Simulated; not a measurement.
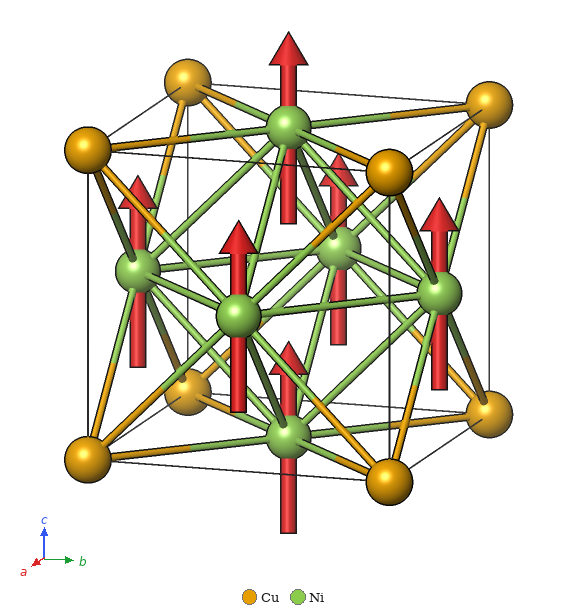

The crystal in a ball-and-stick representation, seen slightly off an axis. The lines enclose the simulation cell; boundary atoms appear with their images. Arrows are the site magnetic moments above 0.25 μB; longer means larger, and red and blue are up and down (without spin-orbit coupling the axis itself is arbitrary).

This is the state reached for CuNi₃. All computed values are from DFT PBE, scalar-relativistic, plane waves, PAW. Settings: E_cut = 420 eV, a 12×12×12 sampling of the Brillouin zone, Gaussian smearing of 0.1 eV, collinear spins.

Characterise the magnetic order.

Answer. Ferromagnetic (within this cell). Site moments: 3 Ni +0.5 μB. The net spin moment of the whole cell is 1.5 μB.

It goes back to a structure listed in the Materials Project, with elements exchanged, so it need not be a known form of the compound. It is drawn as it came out of a relaxation with DFT PBE, scalar-relativistic, plane waves, PAW.

Timing: the PBE cell relaxation behind this (4 atoms in its input) took 48 s (wall time) on one thread of Intel Xeon Platinum 8581C (Emerald Rapids), with a peak memory of 0.59 GiB. The host was shared, and the program was a development build.
